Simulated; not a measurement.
Geometry relaxation of Mo3Te6H (part 1 of 2)

- system: Mo3Te6H (defect cell, 10 atoms in the cell)
- method: DFT PBEsol+D3(BJ), scalar-relativistic, plane waves, PAW, PAW set soft_1, no spin polarisation

The structure derives from a Materials Project entry.

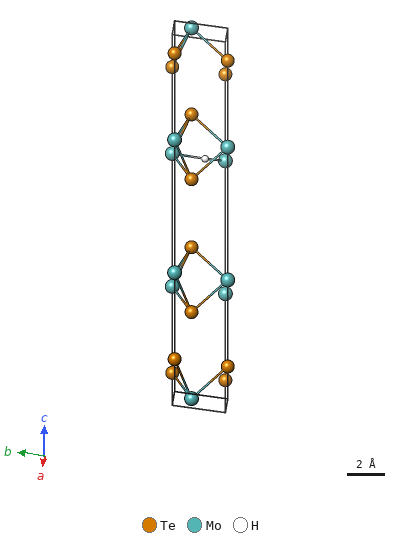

The structure as given in the input (ball-and-stick view of the cell of the calculation, seen at an oblique angle).

Input
```yaml
crystal:
  lattice:
    - [3.433434272, 0.0, 0.0]
    - [-1.716717136, 2.9734413017, 0.0]
    - [0.0, 0.0, 20.7704294686]
  atoms:
    - { symbol: Te, position: [0.0, 0.0, 0.9125759363] }
    - { symbol: Te, position: [0.3333333333, 0.6666666667, 0.591781873] }
    - { symbol: Te, position: [0.3333333333, 0.6666666667, 0.2333053354] }
    - { symbol: Te, position: [0.3333333333, 0.6666666667, 0.7666946646] }
    - { symbol: Te, position: [0.3333333333, 0.6666666667, 0.408218127] }
    - { symbol: Te, position: [0.0, 0.0, 0.0874240637] }
    - { symbol: Mo, position: [0.0, 0.0, 0.6791511892] }
    - { symbol: Mo, position: [0.0, 0.0, 0.3208488108] }
    - { symbol: Mo, position: [0.3333333333, 0.6666666667, 0.0] }
    - { symbol: H, position: [-0.2189764967, -0.6094882483, 0.6690103014] }
basis:
  ecutwfc: 420
kpoints:
  mp_grid: { grid: [9, 9, 2] }
hamiltonian:
  xc: pbesol
  pseudopotentials: { kind: paw, paw: { folder: soft_1 } }
  dispersion: d3bj
scf:
  occupations: { method: gaussian, width: 0.05 }
output:
  forces: true
  stress: true
  eigenvalues: true
  write_density: true
  write_potential: true
  elf: true
  volumetric_format: npy
relax:
  adjacent_minimum: "off"
  f_tol: 0.03
  max_steps: 40
```

Launch command:
```bash
dft run input.yaml --threads 4 --pin off --max-ram 8192MiB --backend cpu --events-out ev --progress --plain --runs-dir out
```

What the program printed
```
Warning: [file] the record states the generating functional pbe (its physics header spells it `PBE`), which answers neither for hamiltonian.xc's functional nor for the pbesol family's — results may be inconsistent (PPs are generated against a specific XC)
Warning: [file] the record states the generating functional pbe (its physics header spells it `PBE`), which answers neither for hamiltonian.xc's functional nor for the pbesol family's — results may be inconsistent (PPs are generated against a specific XC)
Warning: [file] the record states the generating functional pbe (its physics header spells it `PBE`), which answers neither for hamiltonian.xc's functional nor for the pbesol family's — results may be inconsistent (PPs are generated against a specific XC)
Warning: output.stress: scf.convergence.dr2_threshold = 1e-7 eV (the SCF's general default) is looser than the 1e-9 eV advised for a printed stress (1e-10 eV for each atom of the cell: 10). What an SCF threshold leaves in a stress goes as its square root, and in the free energy as the threshold itself, and one threshold admits the most on a small cell: of the crystals measured, under no hybrid functional and no lock of the moments, on runs that ended without the residual-converged pass, on stresses that held no estimate of that error, the worst erred by over 100 MPa in a component at 1e-7 eV an atom and by under 5 at 1e-10. Every solve of this run answers to scf.convergence.dr2_threshold, and the tensor of one is reported: a single SCF on the reported geometry and on this run's grids (its basis.xc_grid and basis.ecutrho_ratio typed), with scf.convergence.dr2_threshold at 1e-9 eV or tighter, prints it and tightens no other solve. Else set scf.convergence.dr2_threshold to 1e-9 eV or tighter. The threshold is an SCF's pass mark: one that does not reach it within its budget of iterations ends unconverged, or closes short of it on a stop that the run arms, and scf.convergence.dr2_threshold's page says what that costs each kind of run
Engine: dft, x86_64-unknown-linux-gnu
Pseudopotentials: kind: paw
Pseudopotential: Te, paw, valence charge 16, recommended cutoff 420 eV (normal), [file]
Pseudopotential: Mo, paw, valence charge 14, recommended cutoff 420 eV (normal), [file]
Pseudopotential: H, paw, valence charge 1, recommended cutoff 420 eV (normal), [file]
Functional definition: PBEsol
  exchange = pbesol_x
  correlation = pbesol_c
Crystal: 10 atoms, lattice volume = 212.048 Å³
Basis set: ecut = 420 eV, 4101 PW (Γ), exchange–correlation on 48×48×288 points (8 copies of the dense FFT grid, shifted against one another)
Bands: 84, of which v1, the nominal top of the filled ones, is band 70 counted from 1 (69 counted from 0)
Symmetry: 2 space group operations
Space group: Cm (ITA 8), of the structure as read, at distance tolerance 6.0e-5 Å
k-points: 50 of 162 (time reversal used)
Non-local potential: Te, projectors of the file, l = 0: 2, l = 1: 2, l = 2: 2, l = 3: 1
Non-local potential: Mo, projectors of the file, l = 0: 3, l = 1: 2, l = 2: 2, l = 3: 1
Non-local potential: H, projectors of the file, l = 0: 2, l = 1: 1
PAW form: soft (Blöchl's): semilocal exchange-correlation on the pseudo side does not see the compensation charge
PAW frozen core: Te, regenerated for the run's functional, and the local potential with it (the file was generated under x = pbe(κ = 0.804, μ = 0.2195149727645171), c = pbe(β = 0.06672455060314922))
PAW frozen core: Mo, regenerated for the run's functional, and the local potential with it (the file was generated under x = pbe(κ = 0.804, μ = 0.2195149727645171), c = pbe(β = 0.06672455060314922))
PAW one-centre angular grid: Te, 590 points (default); XC on 64 Gauss nodes
PAW one-centre angular grid: Mo, 590 points (default); XC on 64 Gauss nodes
PAW one-centre angular grid: H, 110 points (default); XC on 64 Gauss nodes
Initial density: superposition of atomic densities (chi_scale 0.1, normalization cell, long waves kept (reshape's long-wave potential 0.09 eV rms))
Initial wavefunctions: pseudopotential atomic-orbital guess
Functional: x = pbesol(κ = 0.804, μ = 0.12345679012345678), c = pbesol(β = 0.046)
SCF iter   1: F=—  HF=-56126.780749 eV  |F-HF|=—  |Δ(HF+E_count)|=         —  Δρ=5.65e-2  dr2=9.65e0  ethr=3.10e-3  ⟨swp⟩=6.9  Hψ=16170  notcnv=0  defer=6
preconditioner: auto → LDOS  [metal: Δε(μ)=0.000 eV  Ē_g=8.071 eV  σ=0.050 eV  W_gap=0.01  n_scr=70 (ndim 8)  ℏωp=18.9 eV  f_vac=0.025  D(μ)=3.48/eV (n_scr^D=10)  β→1.0]
SCF iter   2: F=—  HF=-56126.431144 eV  |F-HF|=—  |Δ(HF+E_count)|=   3.50e-1  Δρ=5.85e-2  dr2=1.17e1  ethr=3.10e-3  ⟨swp⟩=3.0  Hψ=9372  notcnv=0  defer=350
SCF iter   3: F=—  HF=-56124.809429 eV  |F-HF|=—  |Δ(HF+E_count)|=    1.62e0  Δρ=2.28e-2  dr2=4.13e0  ethr=3.10e-3  ⟨swp⟩=3.1  Hψ=9056  notcnv=0  defer=320
SCF iter   4: F=—  HF=-56124.496915 eV  |F-HF|=—  |Δ(HF+E_count)|=   3.13e-1  Δρ=8.48e-3  dr2=1.62e0  ethr=2.97e-3  ⟨swp⟩=2.9  Hψ=5475  notcnv=0  defer=338
SCF iter   5: F=—  HF=-56124.357600 eV  |F-HF|=—  |Δ(HF+E_count)|=   1.39e-1  Δρ=4.42e-3  dr2=1.15e-1  ethr=1.17e-3  ⟨swp⟩=2.4  Hψ=5279  notcnv=0  defer=335
SCF iter   6: F=—  HF=-56124.342166 eV  |F-HF|=—  |Δ(HF+E_count)|=   1.54e-2  Δρ=2.27e-3  dr2=1.48e-2  ethr=8.27e-5  ⟨swp⟩=2.1  Hψ=5270  notcnv=0  defer=329
SCF iter   7: F=—  HF=-56124.341575 eV  |F-HF|=—  |Δ(HF+E_count)|=   5.91e-4  Δρ=1.22e-3  dr2=5.41e-3  ethr=1.07e-5  ⟨swp⟩=2.0  Hψ=5102  notcnv=0  defer=329
SCF iter   8: F=—  HF=-56124.341553 eV  |F-HF|=—  |Δ(HF+E_count)|=   2.23e-5  Δρ=4.58e-4  dr2=7.56e-4  ethr=3.89e-6  ⟨swp⟩=1.9  Hψ=4322  notcnv=0  defer=329
SCF iter   9: F=—  HF=-56124.341554 eV  |F-HF|=—  |Δ(HF+E_count)|=   1.02e-6  Δρ=1.55e-4  dr2=1.28e-4  ethr=5.44e-7  ⟨swp⟩=1.9  Hψ=4267  notcnv=0  defer=329
SCF iter  10: F=—  HF=-56124.341549 eV  |F-HF|=—  |Δ(HF+E_count)|=   5.43e-6  Δρ=7.99e-5  dr2=5.15e-5  ethr=9.22e-8  ⟨swp⟩=2.0  Hψ=5018  notcnv=0  defer=329
SCF iter  11: F=-56124.341539 eV  HF=-56124.341543 eV  |F-HF|=3.78e-6  |Δ(HF+E_count)|=   5.57e-6  Δρ=3.66e-5  dr2=5.00e-6  ethr=1.62e-8  ⟨swp⟩=18.9  Hψ=41881  notcnv=0
SCF 1 converged in 11 iterations: F = -56124.341539 eV  dr2 = 5.00e-6
  greatest PAW one-centre occupation: 0.999 electrons in one spin orbital (limit 2), on the Mo atom at site 6 (counted from 0), in its partial waves of l = 0
relax step   1: F+E_penalty+E_count = -56124.34153939 eV  Δ(F+E_penalty+E_count) = +0.000e0 eV  max|allowed force component| = 1.720e0 eV/Å  Δτ_max = 0.0000 Å  (11 SCF iters, dr2 threshold 2.25e-5 eV, accepted)
Initial density: handed on by an earlier stage of this run
Initial wavefunctions: those handed on with the density
iter 1 solved again at ethr=3.20e-4 eV; its pass at ethr=3.10e-3 eV (dr2=4.44e-1 eV) is discarded
SCF iter   1: F=—  HF=-56124.603655 eV  |F-HF|=—  |Δ(HF+E_count)|=         —  Δρ=8.95e-3  dr2=4.40e-1  ethr=3.20e-4  ⟨swp⟩=1.2  Hψ=15155  notcnv=0  defer=275
preconditioner: auto → LDOS  [metal: Δε(μ)=0.018 eV  Ē_g=7.590 eV  σ=0.050 eV  W_gap=0.20  n_scr=70 (ndim 8)  ℏωp=18.9 eV  f_vac=0.022  D(μ)=2.88/eV (n_scr^D=10)  β→1.0]
SCF iter   2: F=—  HF=-56124.567750 eV  |F-HF|=—  |Δ(HF+E_count)|=   3.59e-2  Δρ=3.91e-3  dr2=2.62e-2  ethr=3.17e-4  ⟨swp⟩=2.1  Hψ=5350  notcnv=0  defer=275
SCF iter   3: F=—  HF=-56124.567671 eV  |F-HF|=—  |Δ(HF+E_count)|=   7.92e-5  Δρ=2.45e-3  dr2=7.33e-2  ethr=1.88e-5  ⟨swp⟩=2.0  Hψ=7979  notcnv=0  defer=313
SCF iter   4: F=—  HF=-56124.571336 eV  |F-HF|=—  |Δ(HF+E_count)|=   3.66e-3  Δρ=2.36e-3  dr2=1.15e-1  ethr=1.88e-5  ⟨swp⟩=2.1  Hψ=5628  notcnv=0  defer=322
SCF iter   5: F=—  HF=-56124.562124 eV  |F-HF|=—  |Δ(HF+E_count)|=   9.21e-3  Δρ=5.91e-4  dr2=7.64e-3  ethr=1.88e-5  ⟨swp⟩=2.0  Hψ=5140  notcnv=0  defer=319
SCF iter   6: F=—  HF=-56124.561668 eV  |F-HF|=—  |Δ(HF+E_count)|=   4.56e-4  Δρ=4.72e-4  dr2=1.87e-3  ethr=5.50e-6  ⟨swp⟩=2.0  Hψ=4598  notcnv=0  defer=315
SCF iter   7: F=—  HF=-56124.561473 eV  |F-HF|=—  |Δ(HF+E_count)|=   1.95e-4  Δρ=9.79e-5  dr2=8.42e-5  ethr=1.35e-6  ⟨swp⟩=2.0  Hψ=4560  notcnv=0  defer=315
SCF iter   8: F=-56124.561450 eV  HF=-56124.561468 eV  |F-HF|=1.77e-5  |Δ(HF+E_count)|=   4.90e-6  Δρ=5.78e-5  dr2=2.13e-5  ethr=6.06e-8  ⟨swp⟩=17.7  Hψ=38563  notcnv=0
SCF 2 converged in 8 iterations: F = -56124.561450 eV  dr2 = 2.13e-5
  greatest PAW one-centre occupation: 0.998 electrons in one spin orbital (limit 2), on the Mo atom at site 7 (counted from 0), in its partial waves of l = 0
relax step   2: F+E_penalty+E_count = -56124.56145004 eV  Δ(F+E_penalty+E_count) = -2.199e-1 eV  max|allowed force component| = 7.130e-1 eV/Å  Δτ_max = 0.1969 Å  (8 SCF iters, dr2 threshold 1.00e-4 eV, accepted)
iter 1 solved again at ethr=2.19e-4 eV; its pass at ethr=3.10e-3 eV (dr2=3.04e-1 eV) is discarded
SCF iter   1: F=—  HF=-56124.664448 eV  |F-HF|=—  |Δ(HF+E_count)|=         —  Δρ=1.31e-2  dr2=3.05e-1  ethr=2.19e-4  ⟨swp⟩=1.1  Hψ=15520  notcnv=0  defer=286
preconditioner: auto → LDOS  [metal: Δε(μ)=0.046 eV  Ē_g=7.606 eV  σ=0.050 eV  W_gap=0.42  n_scr=70 (ndim 8)  ℏωp=18.9 eV  f_vac=0.026  D(μ)=4.32/eV (n_scr^D=12)  β→1.0]
SCF iter   2: F=—  HF=-56124.645586 eV  |F-HF|=—  |Δ(HF+E_count)|=   1.89e-2  Δρ=7.01e-3  dr2=4.01e-1  ethr=2.19e-4  ⟨swp⟩=3.2  Hψ=6798  notcnv=0  defer=296
SCF iter   3: F=—  HF=-56124.692488 eV  |F-HF|=—  |Δ(HF+E_count)|=   4.69e-2  Δρ=7.76e-3  dr2=1.27e0  ethr=2.19e-4  ⟨swp⟩=4.1  Hψ=6848  notcnv=0  defer=297  recentre
SCF iter   4: F=—  HF=-56124.590087 eV  |F-HF|=—  |Δ(HF+E_count)|=   1.02e-1  Δρ=1.75e-3  dr2=5.32e-2  ethr=2.19e-4  ⟨swp⟩=3.4  Hψ=5979  notcnv=0  defer=332
SCF iter   5: F=—  HF=-56124.586009 eV  |F-HF|=—  |Δ(HF+E_count)|=   4.08e-3  Δρ=9.11e-4  dr2=5.11e-3  ethr=3.82e-5  ⟨swp⟩=1.9  Hψ=4916  notcnv=0  defer=333
SCF iter   6: F=—  HF=-56124.585474 eV  |F-HF|=—  |Δ(HF+E_count)|=   5.34e-4  Δρ=1.95e-4  dr2=1.39e-4  ethr=3.67e-6  ⟨swp⟩=1.9  Hψ=4390  notcnv=0  defer=333
SCF iter   7: F=—  HF=-56124.585470 eV  |F-HF|=—  |Δ(HF+E_count)|=   3.96e-6  Δρ=1.09e-4  dr2=7.41e-5  ethr=9.98e-8  ⟨swp⟩=2.0  Hψ=5214  notcnv=0  defer=333
SCF iter   8: F=-56124.585457 eV  HF=-56124.585465 eV  |F-HF|=8.78e-6  |Δ(HF+E_count)|=   5.02e-6  Δρ=5.16e-5  dr2=1.16e-5  ethr=2.29e-8  ⟨swp⟩=16.8  Hψ=34107  notcnv=0
SCF 3 converged in 8 iterations: F = -56124.585457 eV  dr2 = 1.16e-5
relax step   3: F+E_penalty+E_count = -56124.58545654 eV  Δ(F+E_penalty+E_count) = -2.401e-2 eV  max|allowed force component| = 4.034e-1 eV/Å  Δτ_max = 0.1949 Å  (8 SCF iters, dr2 threshold 3.18e-5 eV, accepted)
SCF iter   1: F=—  HF=-56124.708367 eV  |F-HF|=—  |Δ(HF+E_count)|=         —  Δρ=9.03e-3  dr2=1.35e-1  ethr=9.86e-4  ⟨swp⟩=5.4  Hψ=10754  notcnv=0  defer=318
preconditioner: auto → LDOS  [metal: Δε(μ)=0.019 eV  Ē_g=7.603 eV  σ=0.050 eV  W_gap=0.20  n_scr=70 (ndim 8)  ℏωp=18.9 eV  f_vac=0.024  D(μ)=3.10/eV (n_scr^D=10)  β→1.0]
SCF iter   2: F=—  HF=-56124.705751 eV  |F-HF|=—  |Δ(HF+E_count)|=   2.62e-3  Δρ=4.62e-3  dr2=2.63e-1  ethr=9.72e-5  ⟨swp⟩=3.0  Hψ=7220  notcnv=0  defer=362
SCF iter   3: F=—  HF=-56124.754536 eV  |F-HF|=—  |Δ(HF+E_count)|=   4.88e-2  Δρ=5.10e-3  dr2=1.12e0  ethr=9.72e-5  ⟨swp⟩=3.7  Hψ=6957  notcnv=0  defer=348  recentre
SCF iter   4: F=—  HF=-56124.673906 eV  |F-HF|=—  |Δ(HF+E_count)|=   8.06e-2  Δρ=1.40e-3  dr2=1.71e-2  ethr=9.72e-5  ⟨swp⟩=3.0  Hψ=6107  notcnv=0  defer=353
SCF iter   5: F=—  HF=-56124.672348 eV  |F-HF|=—  |Δ(HF+E_count)|=   1.56e-3  Δρ=6.76e-4  dr2=2.97e-3  ethr=1.23e-5  ⟨swp⟩=2.0  Hψ=4968  notcnv=0  defer=340
SCF iter   6: F=—  HF=-56124.672066 eV  |F-HF|=—  |Δ(HF+E_count)|=   2.82e-4  Δρ=2.23e-4  dr2=3.16e-4  ethr=2.14e-6  ⟨swp⟩=2.0  Hψ=4663  notcnv=0  defer=339
SCF iter   7: F=-56124.672019 eV  HF=-56124.672039 eV  |F-HF|=1.98e-5  |Δ(HF+E_count)|=   2.70e-5  Δρ=9.28e-5  dr2=2.69e-5  ethr=2.01e-8  ⟨swp⟩=17.2  Hψ=36423  notcnv=0
SCF 4 converged in 7 iterations: F = -56124.672019 eV  dr2 = 2.69e-5
relax step   4: F+E_penalty+E_count = -56124.67201873 eV  Δ(F+E_penalty+E_count) = -8.656e-2 eV  max|allowed force component| = 5.996e-2 eV/Å  Δτ_max = 0.1383 Å  (7 SCF iters, dr2 threshold 2.80e-5 eV, accepted)
SCF iter   1: F=—  HF=-56124.678825 eV  |F-HF|=—  |Δ(HF+E_count)|=         —  Δρ=2.56e-3  dr2=1.18e-2  ethr=9.09e-5  ⟨swp⟩=4.0  Hψ=8417  notcnv=0  defer=342
preconditioner: auto → LDOS  [metal: Δε(μ)=0.030 eV  Ē_g=7.601 eV  σ=0.050 eV  W_gap=0.33  n_scr=70 (ndim 8)  ℏωp=18.9 eV  f_vac=0.024  D(μ)=3.03/eV (n_scr^D=10)  β→1.0]
SCF iter   2: F=—  HF=-56124.680833 eV  |F-HF|=—  |Δ(HF+E_count)|=   2.01e-3  Δρ=1.44e-3  dr2=5.20e-2  ethr=8.48e-6  ⟨swp⟩=2.1  Hψ=6931  notcnv=0  defer=339
SCF iter   3: F=—  HF=-56124.691678 eV  |F-HF|=—  |Δ(HF+E_count)|=   1.08e-2  Δρ=2.44e-3  dr2=2.00e-1  ethr=8.48e-6  ⟨swp⟩=3.2  Hψ=6889  notcnv=0  defer=340  recentre
SCF iter   4: F=—  HF=-56124.676201 eV  |F-HF|=—  |Δ(HF+E_count)|=   1.55e-2  Δρ=5.27e-4  dr2=2.23e-3  ethr=8.48e-6  ⟨swp⟩=2.3  Hψ=6369  notcnv=0  defer=339
SCF iter   5: F=—  HF=-56124.676002 eV  |F-HF|=—  |Δ(HF+E_count)|=   1.99e-4  Δρ=2.38e-4  dr2=3.31e-4  ethr=1.60e-6  ⟨swp⟩=2.0  Hψ=4851  notcnv=0  defer=339
SCF iter   6: F=—  HF=-56124.675972 eV  |F-HF|=—  |Δ(HF+E_count)|=   3.00e-5  Δρ=6.99e-5  dr2=2.90e-5  ethr=2.38e-7  ⟨swp⟩=2.0  Hψ=4600  notcnv=0  defer=339
SCF iter   7: F=—  HF=-56124.675937 eV  |F-HF|=—  |Δ(HF+E_count)|=   3.54e-5  Δρ=3.16e-5  dr2=1.35e-6  ethr=2.09e-8  ⟨swp⟩=2.0  Hψ=4671  notcnv=0  defer=339
SCF iter   8: F=—  HF=-56124.675937 eV  |F-HF|=—  |Δ(HF+E_count)|=   9.61e-8  Δρ=1.62e-5  dr2=2.89e-7  ethr=9.68e-10  ⟨swp⟩=2.0  Hψ=5039  notcnv=0  defer=339
SCF iter   9: F=—  HF=-56124.675937 eV  |F-HF|=—  |Δ(HF+E_count)|=   7.71e-8  Δρ=5.85e-6  dr2=1.23e-7  ethr=7.19e-11  ⟨swp⟩=15.6  Hψ=27498  notcnv=0
SCF iter  10: F=-56124.675937 eV  HF=-56124.675937 eV  |F-HF|=3.13e-9  |Δ(HF+E_count)|=   1.41e-9  Δρ=2.61e-6  dr2=1.04e-8  ethr=7.19e-11  ⟨swp⟩=8.0  Hψ=23166  notcnv=0
SCF 5 converged in 10 iterations: F = -56124.675937 eV  dr2 = 1.04e-8
relax step   5: F+E_penalty+E_count = -56124.67593669 eV  Δ(F+E_penalty+E_count) = -3.918e-3 eV  max|allowed force component| = 1.781e-2 eV/Å  Δτ_max = 0.0411 Å  (10 SCF iters, accepted)
```

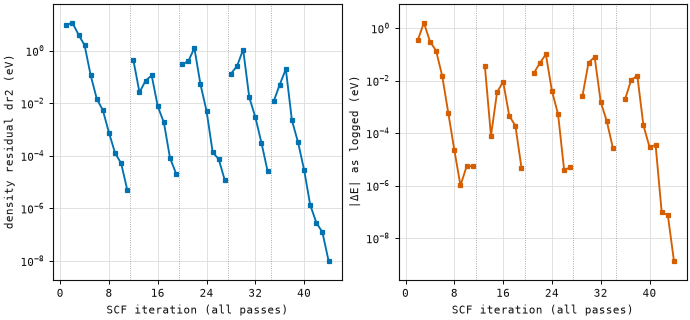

Convergence of the self-consistent field: density residual dr2 and size of the energy change against the SCF iteration. The dotted lines part the SCF passes of the relaxation: geometry steps, rejected trials and re-solves on a re-selected basis. The 5 passes take 7 to 11 iterations each, 44 in all.

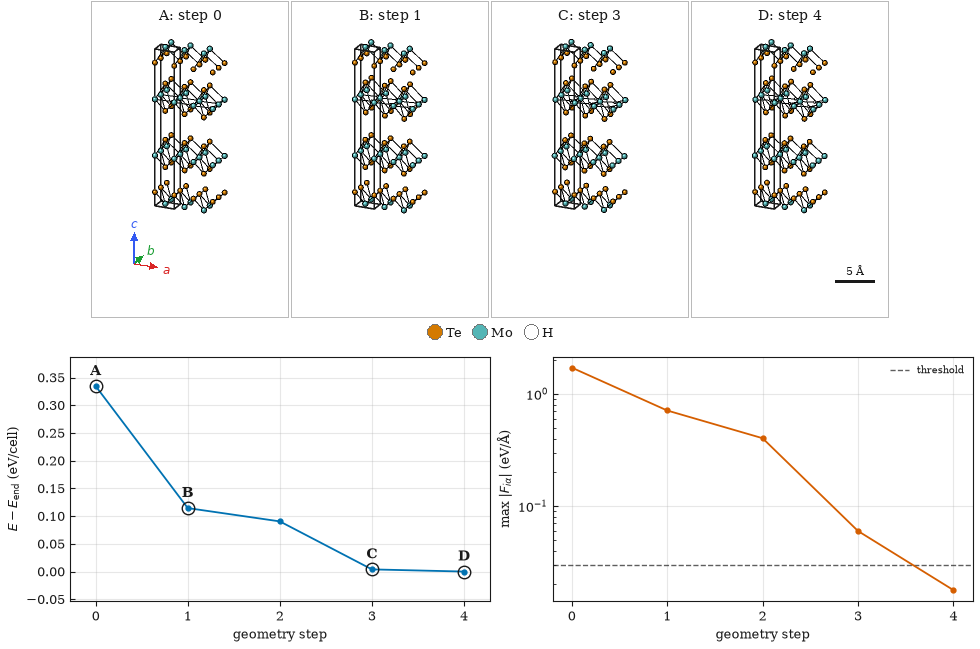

Frames of the relaxation (ball-and-stick view of the cell of the calculation, repeated 3 × 2 × 1, seen slightly off an axis) above the curves, on which the letters mark them (the first geometry is step 0 here and step 1 in the log).

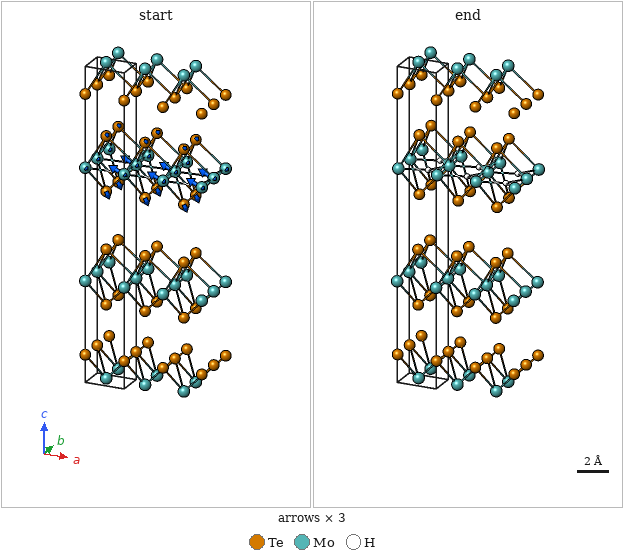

Before (left) and after (right) the relaxation, at one scale (ball-and-stick view of the cell of the calculation, repeated 3 × 2 × 1, seen slightly off an axis). The blue arrows give the displacements, magnified 3 times. The energy falls by 0.334 eV per cell of the calculation in 4 geometry steps. The largest force component goes from 1.7 to 0.018 eV/Å. H10 moves most: 0.31 Å. Largest moves by element: H 0.31 Å, Te 0.20 Å, Mo 0.09 Å. The lattice vectors keep their values. Among the contacts that change: Mo7–H10 2.332 → 1.979 Å, Te2–Mo7 2.687 → 2.782 Å, Te4–Mo7 2.690 → 2.773 Å. Among the angles that change: Mo7–H10–Mo7 136.5° → 119.8°, Mo7–H10–Mo7 109.9° → 120.1°, Mo7–Te4–Mo7 79.3° → 76.5°. (Atoms are counted from 1 in the order of the input.)

Run time: the PBEsol+D3(BJ) relaxation behind this (10 atoms in its input) took 49 s of wall time on 4 threads of AMD EPYC 9R45 (Zen 5), with a peak memory of 1.1 GiB. The host was shared, so the time is rough. The program was a development build.
